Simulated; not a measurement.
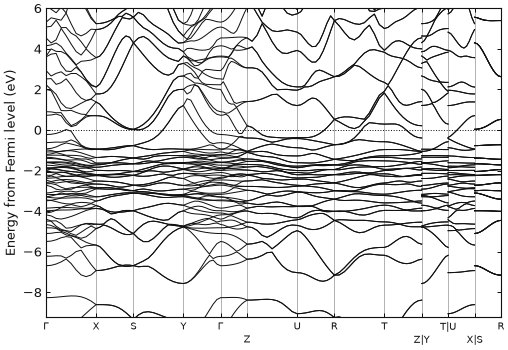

Band structure. Energies are counted from the Fermi level.

**Which system does the plot belong to?**
A. TiNi, space group P2_1/m, 4 atoms in the cell (a = 2.88 Å, b = 4.11 Å, c = 4.62 Å, α = 90.00°, β = 98.02°, γ = 90.00°); PBEsol
B. Ni$_{2}$Si, space group Pnma, 12 atoms in the cell (a = 4.99 Å, b = 3.72 Å, c = 7.03 Å, α = 90.00°, β = 90.00°, γ = 90.00°); revPBE
C. CrOBr, space group Pmmn (No. 59), 6 atoms in the cell (a = 3.23 Å, b = 3.86 Å, c = 8.36 Å, α = 90.00°, β = 90.00°, γ = 90.00°); PBEsol

B. A metal: bands cross the Fermi level along this path. At Z the nearest levels lie 0.40 eV below and 0.21 eV above the Fermi level. A primitive orthorhombic lattice: the path Γ–X–S–Y–Γ–Z–U–R–T–Z|Y–T|U–X|S–R runs through the special points of its Brillouin zone.

Method: revPBE, built-in PAW, collinear spin, ferromagnetic start that ends with little or no moment, no spin-orbit coupling, 6×7×4 k mesh, 420 eV cutoff, Fermi-Dirac smearing of 0.05 eV.

The PAW data sets were made with another functional. The cell is at 7 GPa in this functional. Bands are joined in order of energy, so crossings between the computed points show as kinks or gaps. In reduced coordinates of the cell that was run, X is (0, −0.5, 0), S is (−0.5, −0.5, 0), Y is (−0.5, 0, 0), Z is (0, 0, −0.5), U is (0, −0.5, −0.5), R is (−0.5, −0.5, −0.5) and T is (−0.5, 0, −0.5).

Wall-clock times: PBEsol band structure (2 runs, 4 to 6 atoms), 48 to 78 s each on 1 to 2 threads; revPBE band structure (12 atoms), 1.8 min on 4 threads. They ran on various Arm Neoverse and Intel Xeon processors. Each time covers all that its run computed. The hosts were shared, so the times are rough. The program was a development build.
